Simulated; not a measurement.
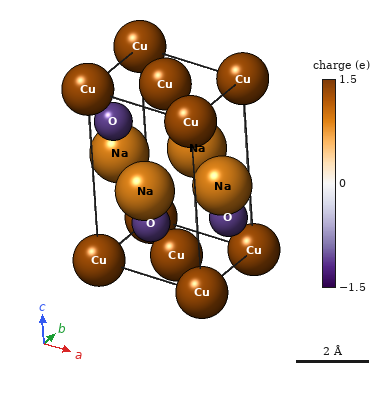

An orthographic spheres-only view of the structure, slightly off an axis. Atoms at the boundary of the cell (the run's own, in a reduced setting) (the box) are drawn once for each face, edge or corner they touch. The atoms of this NaCuO₂ cell are coloured by their Bader charge.

Theory: DFT, PAW plane waves, r2SCAN. Numerical settings: E_cut = 500 eV, k-points about 0.37 Å⁻¹ apart, cold smearing of 0.018 eV, no spin polarisation.

Which atoms are positive and which negative?

Most positive: Cu; most negative: O. Charges: about Na +0.9 e; Cu +1.3 e; O -1.1 e.

The model is a structure as deposited in the Crystallography Open Database, scaled to 96.0 % of the listed volume; its atoms and cell weren't optimised. A calculation with the program used it as input.

Run time: the run behind this (8 atoms in its input) took 80 s (wall time) on one thread (processor not recorded). The program was a development build.
